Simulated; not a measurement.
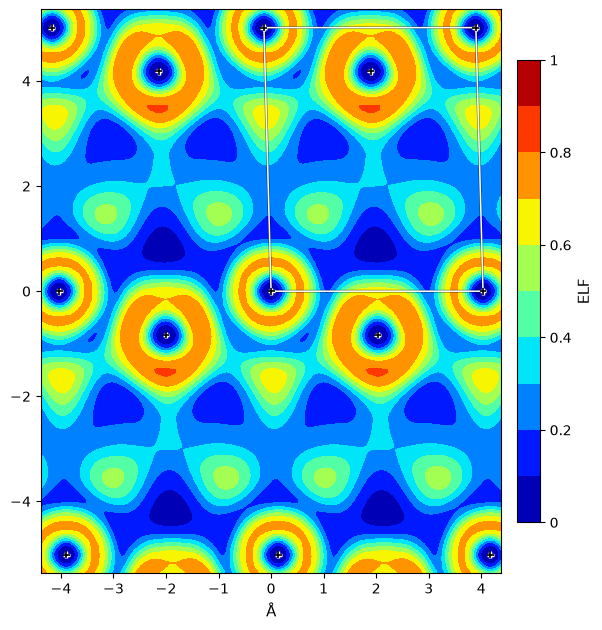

The electron localisation function on a plane through atoms (crosses mark nuclei in the plane).

Level of theory: DFT PBE, scalar-relativistic, plane waves, PAW.

Candidates:
A. WC, a = 4.07 Å, b = 4.03 Å, c = 5.02 Å, α = 91.55°, β = 90.06°, γ = 91.98°. Space group P1; changed on purpose from its base cell (all atoms moved at random, sigma 0.25 A a component, cell strained at random, sigma 0.01; relaxed back); computed pressure about 10 GPa in this cell.
B. BeZn$_{9}$Cd$_{2}$S$_{12}$, a = 7.74 Å, b = 7.74 Å, c = 9.48 Å, α = 90.05°, β = 89.95°, γ = 119.96°. Space group Cm; a generated structure, not necessarily the stable one.
C. Cu, a = 2.57 Å, b = 2.57 Å, c = 8.39 Å, α = 90.00°, β = 90.00°, γ = 120.00°. Space group P6₃/mmc; a structure from a database of computed crystals, not necessarily the ambient phase; computed without spin polarisation.

Which candidate gave the map?

Candidate A: WC on the (100) plane of the calculation cell, which holds W and C. W–C (2.17 Å): the ELF peaks at about 0.80 in the valence shell of C, 0.7 Å from its nucleus, and is about 0.30 at the midpoint. W–C (2.20 Å): the ELF peaks at about 0.80 in the valence shell of C, 0.7 Å from its nucleus, and is about 0.30 at the midpoint.

Wall-clock times: PBE cell relaxation (4 atoms), 84 s on one thread; PBE single point (24 atoms), 94 s on 4 threads; PBE relaxation (8 atoms), 6.4 min on 2 threads. They ran on Arm Neoverse V1. The times give a sense of scale, and aren't a controlled comparison. The hosts were shared with other jobs. The program was a development build.
